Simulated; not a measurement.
# Two runs on TiAl3

System: TiAl3 (4 atoms in the cell).
Method of run A: DFT r2SCAN, scalar-relativistic, plane waves, PAW, no spin polarisation.

The structure derives from a Materials Project entry. Text and figures count atoms from 1; the logs count them from 0 in places.

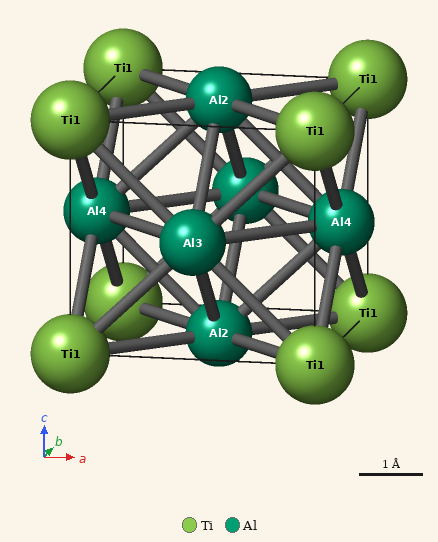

Fig. 1: The structure as given in the input (ball-and-stick view of the cell of the calculation, seen slightly off an axis; atoms are numbered from 1 in the order of the input). An atom can appear more than once, as a periodic image. Near neighbours in the periodic cell (some may lie outside the picture): Ti has 12 Al at 2.78 to 2.84 Å; Al has 8 Al at 2.78 to 2.84 Å and 4 Ti at 2.78 to 2.84 Å.

**Input, run A**
```yaml
crystal:
  lattice:
    - [4.0150063187, 0.0, 0.0]
    - [0.0, 4.0150063187, 0.0]
    - [0.0, 0.0, 3.8370011125]
  atoms:
    - { symbol: Ti, position: [0.0, 0.0, 0.0] }
    - { symbol: Al, position: [0.5, 0.5, 0.0] }
    - { symbol: Al, position: [0.5, 0.0, 0.5] }
    - { symbol: Al, position: [0.0, 0.5, 0.5] }
basis:
  ecutwfc: 500
kpoints:
  mp_grid: { grid: [12, 12, 12] }
hamiltonian:
  xc: r2scan
scf:
  occupations: { method: gaussian, width: 0.15 }
output:
  forces: true
  stress: true
  eigenvalues: true
```

Launched with:
```bash
dft run input.yaml --threads 2 --pin off --max-ram 5120MiB --backend cpu --events-out ev --progress --plain --runs-dir out
```

Hardware: 2 threads of Intel Xeon (Sapphire Rapids), 16 GiB of memory available, shared host.

**Output, shortened to warnings, some set-up lines, iterations and results (run A)**
```
Basis set: ecut = 500 eV, 1581 PW (Γ), exchange–correlation on 120×120×120 points (64 copies of the dense FFT grid, shifted against one another)
Symmetry: 16 space group operations
k-points: 196 of 1728
Initial density: superposition of atomic densities (neutral atoms: chi_scale 0, normalization atom), corrected by the library's trained network
[...]
SCF iter   1: F=—  HF=-4127.176176 eV  |F-HF|=—  |Δ(HF+E_count)|=         —  Δρ=1.00e-2  dr2=6.59e-2  dr2_τ=3.12e-2  ethr=1.77e-3  ⟨swp⟩=5.3  Hψ=16724  notcnv=0
SCF iter   2: F=—  HF=-4127.229887 eV  |F-HF|=—  |Δ(HF+E_count)|=   5.37e-2  Δρ=4.83e-3  dr2=2.09e-2  dr2_τ=2.24e-3  ethr=3.14e-4  ⟨swp⟩=2.0  Hψ=7250  notcnv=0  defer=3
SCF iter   3: F=—  HF=-4127.228350 eV  |F-HF|=—  |Δ(HF+E_count)|=   1.54e-3  Δρ=2.39e-3  dr2=3.16e-3  dr2_τ=6.92e-5  ethr=9.94e-5  ⟨swp⟩=2.1  Hψ=3884  notcnv=0  defer=3
SCF iter   4: F=—  HF=-4127.228163 eV  |F-HF|=—  |Δ(HF+E_count)|=   1.87e-4  Δρ=3.03e-4  dr2=4.17e-5  dr2_τ=4.13e-6  ethr=1.51e-5  ⟨swp⟩=2.4  Hψ=4803  notcnv=0  defer=3
SCF iter   5: F=—  HF=-4127.228197 eV  |F-HF|=—  |Δ(HF+E_count)|=   3.42e-5  Δρ=1.09e-4  dr2=9.22e-6  dr2_τ=3.44e-7  ethr=1.99e-7  ⟨swp⟩=2.1  Hψ=4374  notcnv=0  defer=3
SCF iter   6: F=—  HF=-4127.228196 eV  |F-HF|=—  |Δ(HF+E_count)|=   1.16e-6  Δρ=1.97e-5  dr2=4.28e-7  dr2_τ=1.10e-8  ethr=4.39e-8  ⟨swp⟩=2.3  Hψ=4136  notcnv=0  defer=3
SCF iter   7: F=-4127.228196 eV  HF=-4127.228196 eV  |F-HF|=6.59e-9  |Δ(HF+E_count)|=   1.89e-8  Δρ=5.11e-6  dr2=1.99e-8  dr2_τ=7.94e-10  ethr=4.76e-10  ⟨swp⟩=4.4  Hψ=10385  …
SCF 1 converged in 7 iterations: F = -4127.228196 eV  dr2 = 1.99e-8
SCF converged after 7 iterations
Free energy (F): -4127.228196 eV
Harris-Foulkes:  -4127.228196 eV  (|F-HF|=6.59e-9)
Internal energy: -4127.203143 eV  (E = F + TS)
E sigma→0 (E₀):  -4127.215670 eV
Entropy (-TS):   -0.025053 eV (-6.263 meV/atom)
Fermi energy:    10.522240 eV
--- Per-component energies (eV) ---
  E_band       = -161.721553
  E_kinetic    = 346.708870
  E_local      = -1181.060380  (includes V_loc(G=0)·N_el)
  E_nonlocal   = 38.081716
  E_hartree    = 521.503995
  E_xc         = -205.098511
  E_vxc        = -228.875929  (∫ρ·V_xc dr)
  E_paw        = -2477.591251  (= ΣΔE_a)
  E_vpaw       = -192.366259  (= ΣTr[D̂ρ^β])
  E_aug_tail   = 0.000091  (compensation charges beyond the density's cutoff)
  E_vtau       = 12.786737  (kinetic-family band-sum trace: ∫τ·v_τ [+ j·A + Jᵃ·Aᵃ] dr)
  E_ewald      = -1169.313892
  E_core_change = -0.433781  (= ΣΔE_core)
  E_smearing   = -0.025053  (= −TS)
  E_closure    = -0.000000  (closes the sum)
  Σ components = -4127.228196   (vs F -4127.228196, Δ=0.00e0)
--- Forces (eV/Å), atoms counted from 1 ---
  atom   1  Ti     0.00000000     0.00000000     0.00000000
  atom   2  Al     0.00000000     0.00000000     0.00000000
  atom   3  Al    -0.00000000    -0.00000000     0.00000000
  atom   4  Al     0.00000000    -0.00000000     0.00000000
  max |Σ_I F_I| component: 2.24e-30 eV/Å
--- Stress (GPa, compression-positive) ---
       -1.745307       0.000000       0.000000
        0.000000      -1.745307       0.000000
        0.000000       0.000000       4.209995
  P = ⅓ Tr σ = 0.2398 GPa (2.398 kbar)
```

Run B used a changed input.

**The two runs side by side**

| quantity | run A | run B |
| --- | --- | --- |
| outcome | converged | converged |
| free energy per atom (eV) | −1031.8070 | −1031.8109 |
| energy per atom, smearing taken to zero (eV) | −1031.8039 | −1031.8076 |
| gap on the mesh (eV) | 0.00 | 0.00 |
| pressure (GPa) | 0.24 | −1.56 |
| volume per atom (Å³) | 15.46 | 15.70 |
| largest force (eV/Å) | 0.000 | 0.000 |
| SCF iterations | 7 | 7 |
| irreducible k-points | 196 | 196 |
| plane waves at Γ | 1581 | 1591 |
| wall time (shared host) | 9.4 s | 10 s |

Which change of the input explains these differences?

The change (lines with − go, lines with + come):
```diff
-    - [0.0, 0.0, 3.8370011125]
+    - [0.0, 0.0, 3.8963361812]
```

With the same functional and potentials, run B lies 3.8 meV per atom lower. The pressure goes from 0.24 to −1.56 GPa. The volume per atom goes from 15.46 to 15.70 Å³. The number of SCF iterations is the same. The plane waves at Γ go from 1581 to 1591.

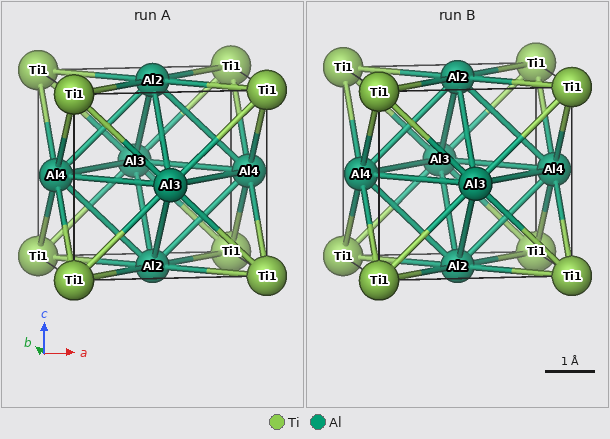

Fig. 2: The two input geometries at one scale (ball-and-stick view of the cell of the calculation, seen slightly off an axis). No atom moves by more than 0.005 Å relative to the cell. Cell: a = b stay at 4.015 Å, c 3.837 → 3.896 Å (+1.5 %). Volume +1.5 %. Among the contacts that change: Ti1–Al3 2.777 → 2.797 Å, Al2–Al3 2.777 → 2.797 Å.

**Output, shortened to warnings, some set-up lines, iterations and results (run B)**
```
Basis set: ecut = 500 eV, 1591 PW (Γ), exchange–correlation on 120×120×120 points (64 copies of the dense FFT grid, shifted against one another)
Symmetry: 16 space group operations
k-points: 196 of 1728
Initial density: superposition of atomic densities (neutral atoms: chi_scale 0, normalization atom), corrected by the library's trained network
[...]
SCF iter   1: F=—  HF=-4127.192280 eV  |F-HF|=—  |Δ(HF+E_count)|=         —  Δρ=9.79e-3  dr2=6.38e-2  dr2_τ=2.98e-2  ethr=1.77e-3  ⟨swp⟩=5.2  Hψ=16635  notcnv=0
SCF iter   2: F=—  HF=-4127.245398 eV  |F-HF|=—  |Δ(HF+E_count)|=   5.31e-2  Δρ=4.81e-3  dr2=2.17e-2  dr2_τ=2.22e-3  ethr=3.04e-4  ⟨swp⟩=2.0  Hψ=7249  notcnv=0  defer=4
SCF iter   3: F=—  HF=-4127.243751 eV  |F-HF|=—  |Δ(HF+E_count)|=   1.65e-3  Δρ=2.37e-3  dr2=3.26e-3  dr2_τ=6.89e-5  ethr=1.03e-4  ⟨swp⟩=2.0  Hψ=3887  notcnv=0  defer=4
SCF iter   4: F=—  HF=-4127.243515 eV  |F-HF|=—  |Δ(HF+E_count)|=   2.36e-4  Δρ=3.11e-4  dr2=4.69e-5  dr2_τ=4.36e-6  ethr=1.55e-5  ⟨swp⟩=2.4  Hψ=4683  notcnv=0  defer=4
SCF iter   5: F=—  HF=-4127.243557 eV  |F-HF|=—  |Δ(HF+E_count)|=   4.12e-5  Δρ=1.12e-4  dr2=9.74e-6  dr2_τ=3.55e-7  ethr=2.23e-7  ⟨swp⟩=2.1  Hψ=4364  notcnv=0  defer=4
SCF iter   6: F=—  HF=-4127.243556 eV  |F-HF|=—  |Δ(HF+E_count)|=   5.81e-7  Δρ=2.05e-5  dr2=4.96e-7  dr2_τ=1.10e-8  ethr=4.64e-8  ⟨swp⟩=2.2  Hψ=4076  notcnv=0  defer=4
SCF iter   7: F=-4127.243556 eV  HF=-4127.243556 eV  |F-HF|=5.45e-9  |Δ(HF+E_count)|=   3.34e-9  Δρ=5.42e-6  dr2=2.28e-8  dr2_τ=9.30e-10  ethr=4.76e-10  ⟨swp⟩=4.5  Hψ=10696  …
SCF 1 converged in 7 iterations: F = -4127.243556 eV  dr2 = 2.28e-8
SCF converged after 7 iterations
Free energy (F): -4127.243556 eV
Harris-Foulkes:  -4127.243556 eV  (|F-HF|=5.45e-9)
Internal energy: -4127.217398 eV  (E = F + TS)
E sigma→0 (E₀):  -4127.230477 eV
Entropy (-TS):   -0.026158 eV (-6.540 meV/atom)
Fermi energy:    10.346060 eV
--- Per-component energies (eV) ---
  E_band       = -165.423480
  E_kinetic    = 345.551996
  E_local      = -1188.063930  (includes V_loc(G=0)·N_el)
  E_nonlocal   = 37.878912
  E_hartree    = 523.422470
  E_xc         = -204.629252
  E_vxc        = -228.226210  (∫ρ·V_xc dr)
  E_paw        = -2477.424559  (= ΣΔE_a)
  E_vpaw       = -192.165472  (= ΣTr[D̂ρ^β])
  E_aug_tail   = 0.000088  (compensation charges beyond the density's cutoff)
  E_vtau       = 12.760879  (kinetic-family band-sum trace: ∫τ·v_τ [+ j·A + Jᵃ·Aᵃ] dr)
  E_ewald      = -1163.519342
  E_core_change = -0.433781  (= ΣΔE_core)
  E_smearing   = -0.026158  (= −TS)
  E_closure    = 0.000000  (closes the sum)
  Σ components = -4127.243556   (vs F -4127.243556, Δ=0.00e0)
--- Forces (eV/Å), atoms counted from 1 ---
  atom   1  Ti     0.00000000     0.00000000     0.00000000
  atom   2  Al     0.00000000     0.00000000     0.00000000
  atom   3  Al     0.00000000     0.00000000     0.00000000
  atom   4  Al     0.00000000     0.00000000     0.00000000
  max |Σ_I F_I| component: 2.79e-30 eV/Å
--- Stress (GPa, compression-positive) ---
       -2.823749       0.000000       0.000000
        0.000000      -2.823749       0.000000
        0.000000       0.000000       0.981083
  P = ⅓ Tr σ = -1.5555 GPa (-15.555 kbar)
```
